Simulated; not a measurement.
**A Fermi-surface study of GdAg2 (I4/mmm)**

Input file:

```yaml
crystal:
  lattice:
    - [-1.8715, 1.8715, 4.676]
    - [1.8715, -1.8715, 4.676]
    - [1.8715, 1.8715, -4.676]
  atoms:
    - { symbol: Gd, position: [0.0, 0.0, 0.0], spin: 7.0 }
    - { symbol: Ag, position: [0.327, 0.327, 0.0] }
    - { symbol: Ag, position: [0.673, 0.673, 0.0] }
basis:
  ecutwfc: 420
kpoints:
  mp_grid: { grid: [14, 14, 14] }
hamiltonian:
  xc: pbe
scf:
  occupations: { method: gaussian, width: 0.05 }
output:
  forces: true
  eigenvalues: true
  eigenstates:
    nscf_kmesh: { grid: [24, 24, 24] }
    top_band: c6
    de_dk: true
    localisation: true
  stress: true
  populations: true
checkpoint:
  write: ck
  compress: false
  write_wavefunctions: false
  write_every: 100000
magnetization:
  spin_polarized: true
```

Command:

```sh
dft run input.yaml --threads 1 --pin off --max-ram 3072MiB --backend cpu --events-out ev --progress --plain --runs-dir out
```

All numbers here come from DFT PBE, scalar-relativistic, plane waves, PAW; levels and slopes on a dense k mesh at the converged density. Collinear spin polarisation. The levels come from a k mesh of 24×24×24 points. Unrelaxed database geometry.

### 1. The sheets

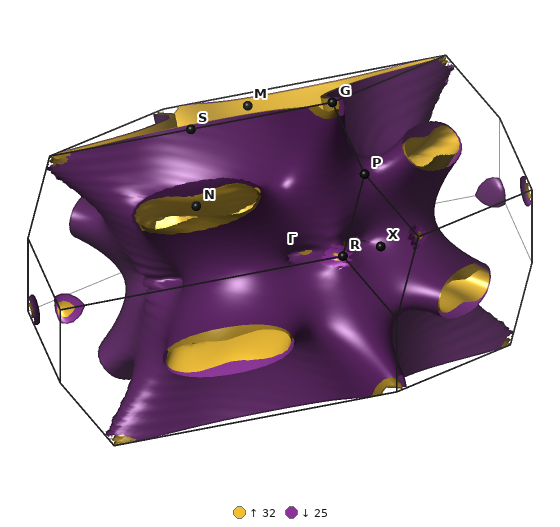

The figure shows the computed Fermi surface of this crystal. Each colour is one band. The brighter face of a sheet looks towards empty states.

> Describe the Fermi surface sheet by sheet.

Two bands cross the Fermi level; this is a three-dimensional metal.

Spin-up band 32: a sheet that is open in all directions, neither an electron nor a hole pocket (the band is filled at X and P and empty at Γ, M and N).
Spin-down band 25: a sheet that is open in all directions, neither an electron nor a hole pocket (the band is filled at X and P and empty at Γ, M and N).

### 2. The two spins

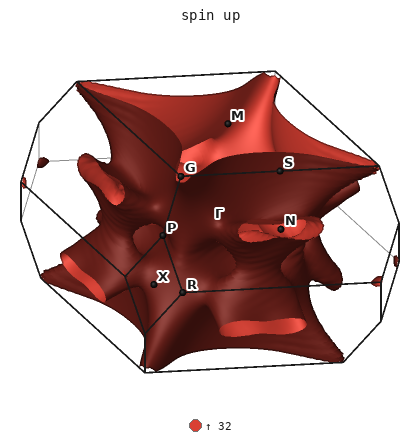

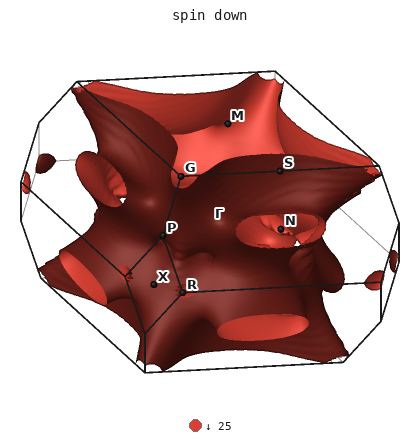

Spin-resolved Fermi surfaces of this crystal; the net moment is 7.1 μB per cell, and spin up is the majority channel.

> What is the spin polarisation of the states at the Fermi level?

Spin up has one and spin down one band crossing, with 0.79 and 0.91 states/eV per cell, so (N↑ − N↓)/(N↑ + N↓) = −0.07.

### 3. Cuts and bands

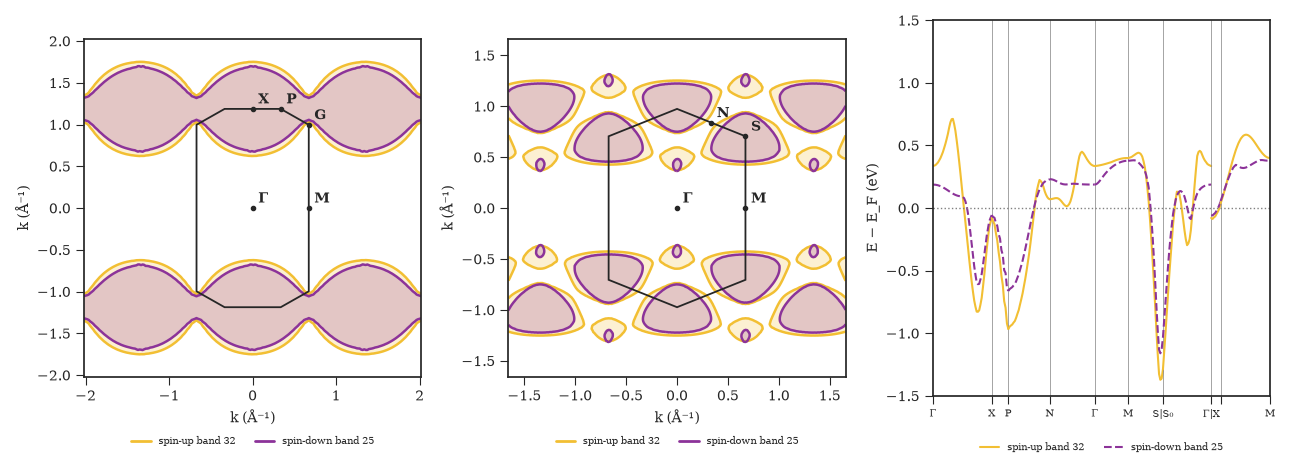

This crystal: cuts through the Fermi surface in the plane through Γ, M and X and the plane through Γ, M and N, filled states shaded, and the bands that cross the Fermi level.

> Give each band's level at the labelled points, in eV from the Fermi level.

| band | Γ | M | X | P | N |
| --- | --- | --- | --- | --- | --- |
| spin-up band 32 | +0.34 | +0.40 | −0.08 | −0.96 | +0.07 |
| spin-down band 25 | +0.19 | +0.38 | −0.06 | −0.66 | +0.23 |

Negative values are filled states.

### 4. Weight on the atoms

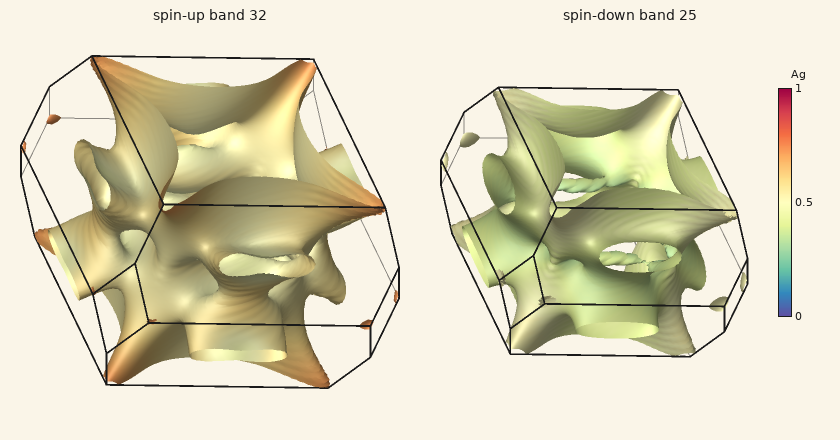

Fermi surface of this crystal, coloured by the weight of the states on Ag (Voronoi cells).

> On which elements do the states at the Fermi level lie?

Spin-up band 32: Ag (55 %) and Gd (45 %). Spin-down band 25: Gd (57 %) and Ag (43 %).

### 5. Speeds

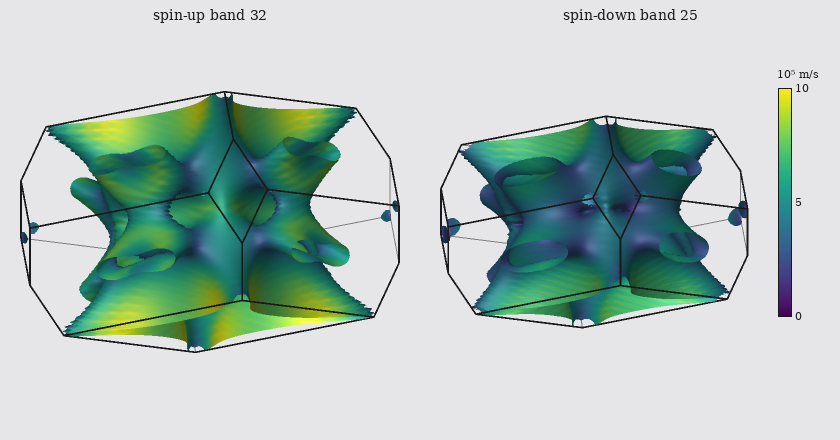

Fermi surface of this crystal, coloured by the Fermi speed.

> Give the range and mean of the Fermi speed for each band.

Spin-up band 32: 3.1 to 9.0 × 10⁵ m/s over most of the sheet, 5.2 × 10⁵ m/s on average over states. Spin-down band 25: 2.4 to 7.6 × 10⁵ m/s over most of the sheet, 4.1 × 10⁵ m/s on average over states.

The f electrons are treated as band states by a semilocal functional, which places them too near the Fermi level in most such compounds. The run ends with a net moment of 7.1 μB a cell, the order reached from its starting moments, not necessarily the lowest. Spin-orbit coupling is left out; with Gd and Ag it can split, shift or remove sheets. Necks and pockets thinner than about two mesh steps aren't resolved, so separate pockets may in truth be joined.

Cost: 3.4 min on 1 thread of AMD EPYC 7B13 (Zen 3), on a shared host, peak memory 2.1 GiB.
